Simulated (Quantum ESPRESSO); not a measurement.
**MoSi$_{2}$: 7 runs along one coordinate**

System: MoSi$_{2}$ (I4/mmm, 3 atoms in the cell).
Method: Kohn-Sham DFT of a periodic cell, PBE, SSSP 1.3 efficiency PBE, no spin polarisation (Quantum ESPRESSO 7.5).

The 7 runs differ only in the geometry, by an even scaling of the cell at fixed fractional positions. The structure derives from an entry of the Crystallography Open Database.

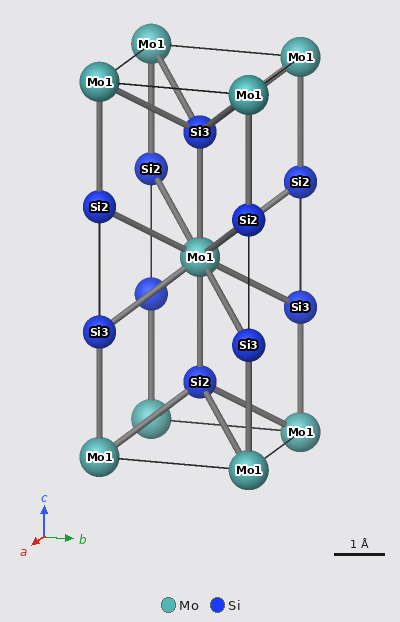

Figure 1. The structure of run 4 (ball-and-stick view of the cell 2 times as large as that of the calculation, set on its symmetry axes, seen slightly off an axis; atoms are numbered from 1 in the order of the input). An atom can appear more than once, as a periodic image.

## Input of run 4
```
&CONTROL
  calculation = 'scf'
  prefix = 'pwscf'
  outdir = './tmp'
  pseudo_dir = './pseudo'
  tstress = .true.
  disk_io = 'nowf'
/
&SYSTEM
  ibrav = 0
  nat = 3
  ntyp = 2
  ecutwfc = 60
  ecutrho = 440
  nbnd = 18
  occupations = 'smearing'
  smearing = 'fd'
  degauss = 0.00367493
/
&ELECTRONS
  conv_thr = 6d-10
  electron_maxstep = 120
  mixing_beta = 0.5
/
ATOMIC_SPECIES
Mo    95.9500 Mo_ONCV_PBE-1.0.oncvpsp.upf
Si    28.0850 Si.pbe-n-rrkjus_psl.1.0.0.UPF
CELL_PARAMETERS angstrom
  -1.6000000000    1.6000000000    3.9305000000
   1.6000000000   -1.6000000000    3.9305000000
   1.6000000000    1.6000000000   -3.9305000000
ATOMIC_POSITIONS crystal
Mo     0.0000000000    0.0000000000    0.0000000000
Si     0.6670000000    0.6670000000    0.0000000000
Si     0.3330000000    0.3330000000    0.0000000000
K_POINTS automatic
12 12 12 0 0 0
```

Command:
```bash
OMP_NUM_THREADS=1 mpirun -n 2 pw.x -nk 2 -in pw.in > pw.out
```

Run 6 differs from it as follows:
```diff
-  -1.6000000000    1.6000000000    3.9305000000
-   1.6000000000   -1.6000000000    3.9305000000
-   1.6000000000    1.6000000000   -3.9305000000
+  -1.6210550461    1.6210550461    3.9822230367
+   1.6210550461   -1.6210550461    3.9822230367
+   1.6210550461    1.6210550461   -3.9822230367
```

## Results, with one run withheld

```tsv
run	volume per atom (Å³)	free energy per atom, from the lowest run given (meV)	pressure (GPa)
1	12.611	47.22	17.48
2	12.879	22.74	11.78
3	13.148	7.31	6.67
4	13.416	0.00	2.07
5	13.684	0.00	−2.06
6	13.953	?	?
7	14.221	18.98	−9.08
```

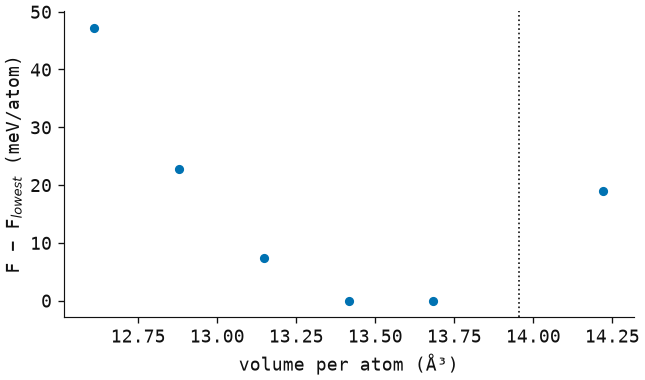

Figure 2. Free energy per atom of the runs given; the dotted line marks run 6.

Estimate the energy of run 6 from the others.

A cubic polynomial in V^(−2/3) (the Birch–Murnaghan form), fitted to the 6 runs given, misses them by at most 0.02 meV per atom. With x = V^(−2/3) − 0.17806 Å⁻², it reads F = 1.9952 + 2709.1 x + 6.4502e+05 x² + 7.9849e+05 x³ (meV per atom). At run 6 it gives 6.56 meV per atom, and the run itself gives 6.55. The slope of the fit gives a pressure −dF/dV of −5.73 GPa there, and the run prints −5.76 GPa. The fit has its minimum at 13.549 Å³ per atom, where V d²F/dV² gives 208 GPa. Cell shape and fractional positions are held, so this is the stiffness under even scaling; the relaxed bulk modulus wasn't computed.

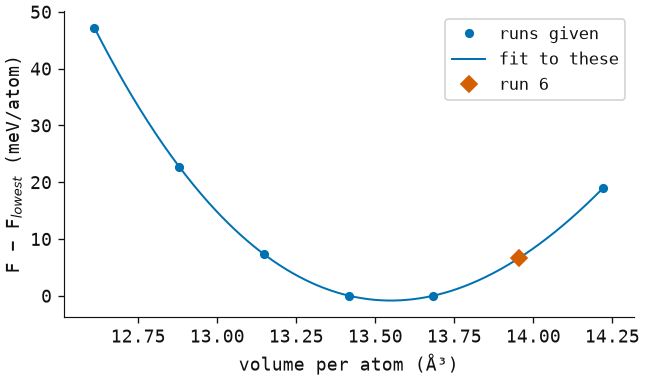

Figure 3. The fit and the withheld run.

## Some lines of the output (run 6)
```
[...]
     number of k points=   163  Fermi-Dirac smearing, width (Ry)=  0.0037
     total energy              =    -160.08095082 Ry
     total energy              =    -160.08438106 Ry
     total energy              =    -160.09238371 Ry
     total energy              =    -160.09302462 Ry
     total energy              =    -160.09304549 Ry
     total energy              =    -160.09304693 Ry
     total energy              =    -160.09304703 Ry
     total energy              =    -160.09304704 Ry
     the Fermi energy is    15.3077 ev
!    total energy              =    -160.09304704 Ry
     The total energy is F=E-TS. E is the sum of the following terms:
     Computing stress (Cartesian axis) and pressure
          total   stress  (Ry/bohr**3)                   (kbar)     P=      -57.59
```

Cost: 7 timed runs behind this (PBE single point; inputs of 3 atoms) took 64 to 66 s of wall time each (median 65 s), on 2 MPI ranks of Intel Xeon Platinum 8488C (Sapphire Rapids). The hosts were shared, so the times are rough.
